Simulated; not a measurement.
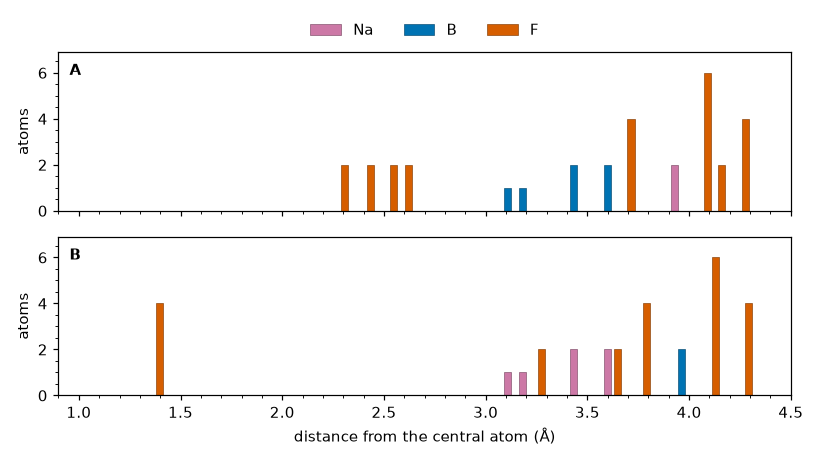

Neighbour shells computed from the structure of NaBF4: each bar gives the number of atoms of one element at one distance (within 0.03 Å) from a central atom. It is based on a calculation's input based on an entry of the Crystallography Open Database (the cell may be rescaled by a few per cent).

```
a = 6.865 Å, b = 6.288 Å, c = 6.820 Å, α = 90.00°, β = 90.00°, γ = 90.00°
Na1  0.5000  0.1552  0.2500
Na2  0.5000  0.8448  0.7500
B3  0.5000  0.6608  0.2500
B4  0.5000  0.3392  0.7500
F5  0.5000  0.7920  0.0846
F6  0.5000  0.2080  0.5846
F7  0.5000  0.2080  0.9154
F8  0.5000  0.7920  0.4154
F9  0.1644  0.0312  0.2500
F10  0.8356  0.9688  0.7500
F11  0.1644  0.9688  0.7500
F12  0.8356  0.0312  0.2500
Na13  0.0000  0.6552  0.2500
Na14  0.0000  0.3448  0.7500
B15  0.0000  0.1608  0.2500
B16  0.0000  0.8392  0.7500
F17  0.0000  0.2920  0.0846
F18  0.0000  0.7080  0.5846
F19  0.0000  0.7080  0.9154
F20  0.0000  0.2920  0.4154
F21  0.6644  0.5312  0.2500
F22  0.3356  0.4688  0.7500
F23  0.6644  0.4688  0.7500
F24  0.3356  0.5312  0.2500
```

**Which atom of the list is the centre of each panel?**

panel A: Na1 (or an equivalent site: Na2, Na13, Na14); panel B: B3 (or an equivalent site: B4, B15, B16).

**Read off the nearest shells (six at most) of each panel.**

Panel A: 2 F at 2.31 Å, 2 F at 2.43 Å, 2 F at 2.55 Å, 2 F at 2.62 Å, 1 B at 3.11 Å, 1 B at 3.18 Å
Panel B: 4 F at 1.39 Å, 1 Na at 3.11 Å, 1 Na at 3.18 Å, 2 F at 3.28 Å, 2 Na at 3.43 Å, 2 Na at 3.60 Å

Cost: the calculation behind this (12 atoms in its input) took 97 s on 2 threads of Arm Neoverse V1. Launch command: `dft run input.yaml --threads 2 --pin off --max-ram 2560MiB --backend cpu --events-out ev --progress --plain --runs-dir out`. The host was shared, so the time is rough. The program was a development build.
